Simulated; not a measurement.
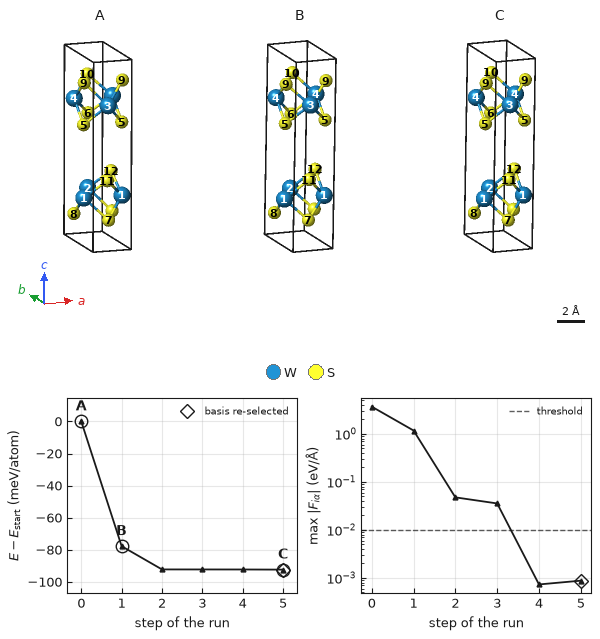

Frames of a relaxation of solid WS2 (set up in P1), marked on the history of the run. Style: ball-and-stick. Shown: the cell of the calculation, slightly off an axis.

Case: all atoms moved at random, sigma 0.05 Å for each component, cell strained at random, sigma 0.01; relaxed back.

Computed with DFT PBE, scalar-relativistic, plane waves, PAW.

Input file:
```yaml
crystal:
  lattice:
    - [3.1062115863, -0.0155330744, -0.0554878198]
    - [-0.0269040741, 5.5411627009, -0.0206953987]
    - [-0.2571791383, -0.0553797826, 14.7920139974]
  atoms:
    - { symbol: W, position: [0.0118412476, 0.336702192, 0.2535866578] }
    - { symbol: W, position: [0.4877800988, 0.8306413476, 0.2546580348] }
    - { symbol: W, position: [0.5094055667, 0.1635809697, 0.7490449369] }
    - { symbol: W, position: [0.9946102502, 0.6531595564, 0.7491307394] }
    - { symbol: S, position: [-0.0117867895, 0.3235393565, 0.6411983374] }
    - { symbol: S, position: [0.5034658774, 0.8430098824, 0.6476874797] }
    - { symbol: S, position: [0.533250407, 0.1641620401, 0.1454030552] }
    - { symbol: S, position: [1.0037840588, 0.6671229314, 0.1402094347] }
    - { symbol: S, position: [0.0083236666, 0.3285740927, 0.8617018453] }
    - { symbol: S, position: [0.4814508475, 0.8475542372, 0.8524160251] }
    - { symbol: S, position: [0.5001269754, 0.1712979177, 0.3531185621] }
    - { symbol: S, position: [0.9777477935, 0.6706554763, 0.3518448915] }
basis:
  ecutwfc: 420
kpoints:
  mp_grid: { grid: [8, 4, 2] }
hamiltonian:
  xc: pbe
scf:
  occupations: { method: gaussian, width: 0.05 }
output:
  forces: true
  stress: true
  eigenvalues: true
  write_density: true
  write_potential: true
  elf: true
  volumetric_format: npy
relax:
  adjacent_minimum: "off"
  f_tol: 0.01
  max_steps: 80
  cell: { stress_tol: 0.1 }
```

Launched with:
```bash
dft run input.yaml --threads 2 --pin off --max-ram 5120MiB --backend cpu --events-out ev --progress --plain --runs-dir out
```

Describe the path.

The energy falls by 92.3 meV per atom in 4 accepted moves (5 points after the start). Largest force component: 3.7 eV/Å at the start, 0.00088 eV/Å at the end. Pressure: 5.10 GPa at the start and 0.00 GPa at the end. At 1 point the geometry stayed and the basis and grid were re-selected for the new cell (energy shift of 0.1 meV per atom at most each time). The largest moves relative to the cell, 0.11 Å, are those of S7 and S10. S10 goes roughly along [3 −3 1]. Largest moves by element: S 0.11 Å, W 0.09 Å. Cell: a 3.107 → 3.187 Å (+2.6 %), b 5.541 → 5.522 Å (−0.4 %), c 14.794 → 14.813 Å (+0.1 %), β 92.0° → 90.3°, γ 90.6° → 90.0°. Volume +2.4 %. Near-neighbour distances that change, for instance: W2–S12 2.250 → 2.420 Å, W1–S11 2.280 → 2.420 Å, W2–S8 2.541 → 2.420 Å, W3–S6 2.316 → 2.420 Å. Among the angles between lasting bonds that change: S6–W4–S10 126.4° → 135.3°, S6–W4–S10 129.0° → 135.3°, S11–W1–S12 88.2° → 82.4°. Within 0.06 Å the space group is P1 at the start and C2/m at the end; at a tighter tolerance it can be lower. Cost: 4 min on 2 threads of Arm Neoverse V1, with other jobs on the host, peak memory 0.76 GiB. Energy changes below include the shifts from bases selected anew. From step 0 to 1: S10 moves most (0.16 Å), volume +3.5 %, energy −77.7 meV per atom. From step 1 to 5: W4 moves most (0.07 Å), volume −1.1 %, energy −14.6 meV per atom.

| step | E − E(0), meV/atom | largest force component, eV/Å | pressure, GPa | volume, Å³/atom | note |
| --- | --- | --- | --- | --- | --- |
| 0 | 0.00 | 3.6890 | 5.10 | 21.209 |  |
| 1 | -77.73 | 1.1743 | -0.67 | 21.961 |  |
| 2 | -92.20 | 0.0476 | 0.25 | 21.671 |  |
| 3 | -92.22 | 0.0355 | -0.13 | 21.711 |  |
| 4 | -92.24 | 0.0007 | 0.01 | 21.724 |  |
| 5 | -92.33 | 0.0009 | 0.00 | 21.724 | same geometry, new basis |

Limits of the set-up: without a dispersion correction the spacing of layers or molecules that only dispersion holds together is unreliable.
